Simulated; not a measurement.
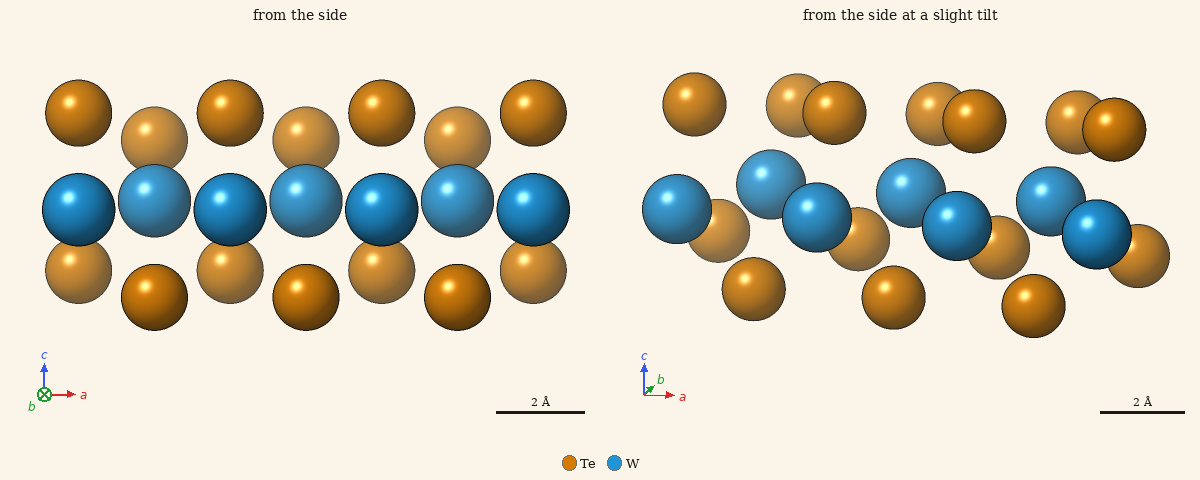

A spheres-only picture of a periodic slab, seen from the side and from the side at a slight tilt. The surface normal points up in side views; the vacuum is left out. 3×1 cells are drawn in the plane, with atoms at the edges repeated.

The cell holds 4 Te, 2 W. The slab was cut from bulk Te2W (Pmn2_1).

### With which atoms do the two faces end?

The top face ends in Te, the bottom face in Te. The two faces are alike.

### What is the thickness of the slab?

About 4.2 Å from the lowest to the highest atom.

### State the number of planes and their content from above.

Five planes: Te / Te / W / Te / Te.

Setup: unnamed code, DFT PBE+D3(BJ), scalar-relativistic, plane waves, PAW; a plane-wave cutoff of 420 eV, k-mesh 10×6×1, Gaussian smearing of 0.1 eV, no spin polarisation.

### What is the work function on either side?

4.35 eV on both faces.

The model was built from a structure based on an entry of the Crystallography Open Database, from which a slab or single sheet was cut. The geometry is the end of a relaxation with DFT PBE+D3(BJ), scalar-relativistic, plane waves, PAW.

A run of the PBE+D3(BJ) cell relaxation behind this (6 atoms in its input) needed 2.1 min of wall time on 4 threads of Intel Xeon Platinum 8488C (Sapphire Rapids), with a peak memory of 1.7 GiB. The host was shared, and the program was a development build.
